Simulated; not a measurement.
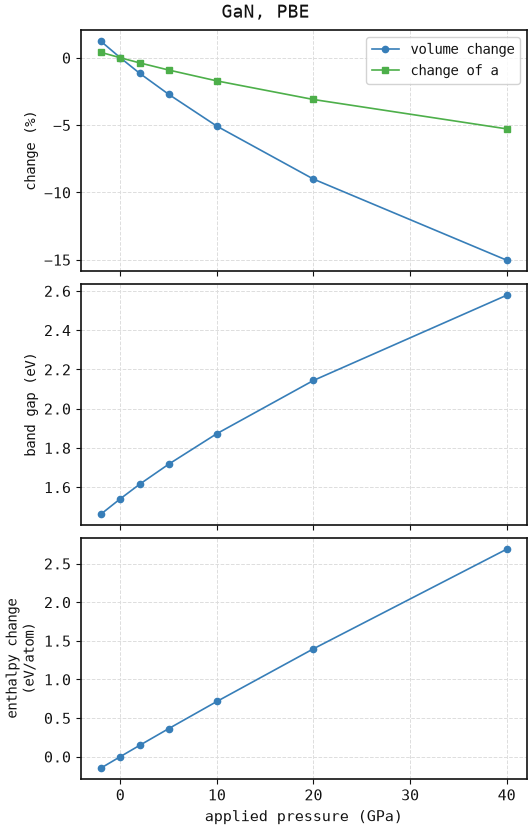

Caption: Volume change, band gap, change of a and enthalpy change against applied pressure for GaN, space group F-43m (No. 216).

The change of b equals the change of a; the change of c equals the change of a.

The volume change falls from 1.22 % at applied pressure −2 GPa to −15.03 % at 40 GPa. The band gap stays open and runs from 1.463 eV at applied pressure −2 GPa to 2.578 eV at 40 GPa. The change of a falls from 0.40 % at applied pressure −2 GPa to −5.28 % at 40 GPa. The enthalpy change rises from −0.15 eV/atom at applied pressure −2 GPa to 2.69 eV/atom at 40 GPa.

Calculation: volume, enthalpy and cell of a crystal along a series of hydrostatic pressures at zero temperature, keeping its symmetry; changes are against the given cell; the k mesh follows the cell and the gap; plane waves with PAW datasets, Γ-centred k mesh; energies extrapolated to zero smearing. Level: PBE, no spin polarisation.

wave cutoff 420 eV; occupations Gaussian; k mesh at zero pressure 10×10×10; smearing width at zero pressure 0.02 eV.

Cell as given: a = 3.216 Å, b = 3.216 Å, c = 3.216 Å, α = 60.00°, β = 60.00°, γ = 60.00°; 2 atoms.

Cost: 7 timed runs behind this (inputs of 2 atoms) needed 5.1 to 12 s of wall time each (median 6.8 s), on one thread of Arm Neoverse V2. Of these: PBE cell relaxation, 12 s. Launch command: `dft run input.yaml --threads 1 --pin off --max-ram 2560MiB --backend cpu --events-out ev --progress --plain --runs-dir out`. The hosts were shared with other jobs. The program was a development build.
